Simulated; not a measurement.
Consider InP.

Input

```
crystal:
  lattice:
    - [4.1681106533, 0.0, 0.0]
    - [-2.0840553266, 3.6096897115, 0.0]
    - [0.0, 0.0, 6.83999007]
  atoms:
    - { symbol: In, position: [0.3333333333, 0.6666666667, 0.00019625] }
    - { symbol: In, position: [0.6666666667, 0.3333333333, 0.50019625] }
    - { symbol: P, position: [0.3333333333, 0.6666666667, 0.37480475] }
    - { symbol: P, position: [0.6666666667, 0.3333333333, 0.87480475] }
hamiltonian:
  xc: pbe
  pseudopotentials: { kind: paw }
kpoints:
  mp_grid: { grid: [7, 7, 4] }
scf:
  occupations: { method: gaussian, width: 0.026 }
output:
  forces: true
  stress: true
  eigenvalues: true
  write_density: true
  write_potential: true
  elf: true
  volumetric_format: npy
```

Launched as:

```sh
dft run input.yaml --threads 2 --pin off --max-ram 5632MiB --backend cpu --events-out ev --progress --plain --runs-dir out
```

Below, planes, directions and counts refer to the conventional cell (a = 4.17 Å, b = 4.17 Å, c = 6.84 Å, α = 90.00°, β = 90.00°, γ = 120.00°).

Space group P6₃mc; a structure from a database of computed crystals, not necessarily the ambient phase.

These are results of Kohn-Sham DFT of a periodic cell, PBE, built-in PAW, not measurements.

**What can the converged valence pseudo-density and electron localisation function tell about the bonding?**

In–P (2.56 Å): ρ is about 0.44 e/Å³ halfway; the ELF peaks at about 0.90 in the valence shell of P, 0.7 Å from its nucleus, and is about 0.55 at the midpoint.

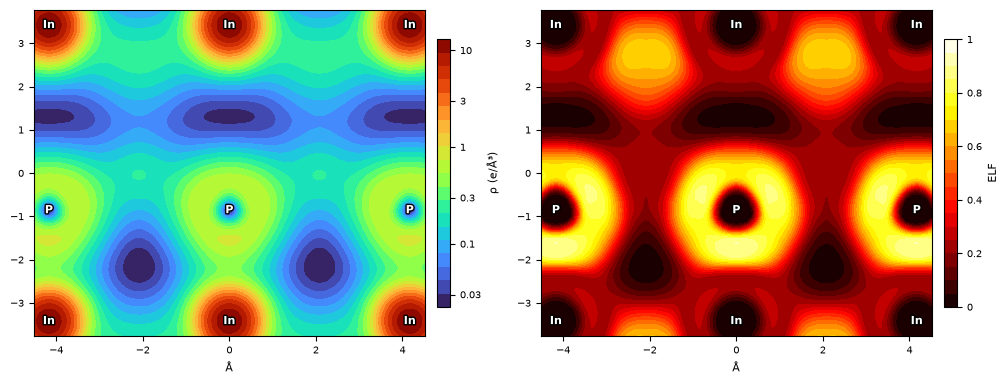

Computed valence pseudo-density and electron localisation function on the (010) plane of the conventional cell, in this order. 

Time and hardware: the PBE single point behind this (4 atoms in its input) took 2.9 s on 2 threads of Intel Xeon Platinum 8488C (Sapphire Rapids), with a peak memory of 0.42 GiB. The host was shared, so the time is rough. The program was a development build.
